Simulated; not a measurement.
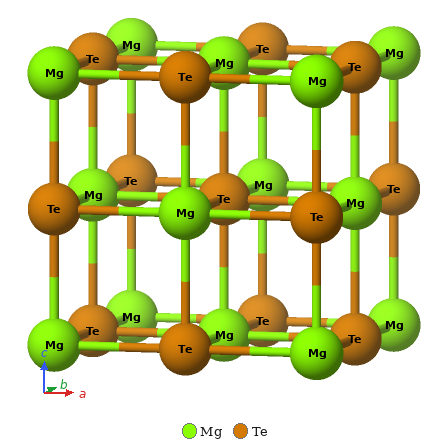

System: MgTe, space group Fm-3m (No. 225). The picture shows the conventional cell.

Starting cell:
```yaml
crystal:
  lattice:
    - [0.00000, 2.98762, 2.98762]
    - [2.98762, 0.00000, 2.98762]
    - [2.98762, 2.98762, 0.00000]
  atoms:
    - { symbol: Mg, position: [0.00000, 0.00000, 0.00000] }
    - { symbol: Te, position: [0.50000, 0.50000, 0.50000] }
```

Method: optical phonons of an insulator on the approach to the zone centre along x, y and z with the field of polar modes, imaginary frequencies are negative; plane waves with PAW datasets. Level: PBE, no spin polarisation.

wave cutoff 420 eV; k mesh 12×12×12; occupations fixed; pressure 0 GPa.

What does the calculation give for the polar optical modes, transverse and longitudinal, approaching the zone centre along x?

The transverse (TO, twofold) lines lie at 139.0 and the longitudinal (LO) ones at 240.8 cm⁻¹, the same along x, y and z by the cubic symmetry.

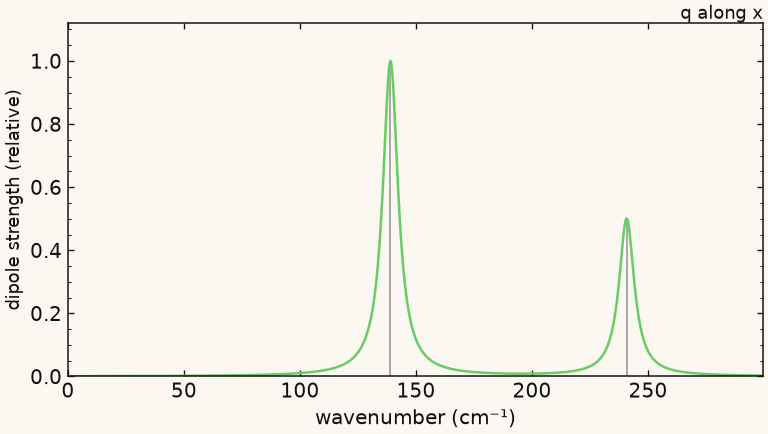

Lines are broadened by Lorentzians of 8 cm⁻¹ full width; the spectrum is scaled to its strongest line.

Note: a crossing between the sampled k points may be missed.

Run time: the PBE phonon run behind this took 80 s on one thread of Intel Xeon 6975P-C (Granite Rapids), with a peak memory of 0.95 GiB. Launch command: `dft run input.yaml --threads 1 --pin off --max-ram 2560MiB --backend cpu --events-out ev --progress --plain --runs-dir out`. The host was shared, and the program was a development build.
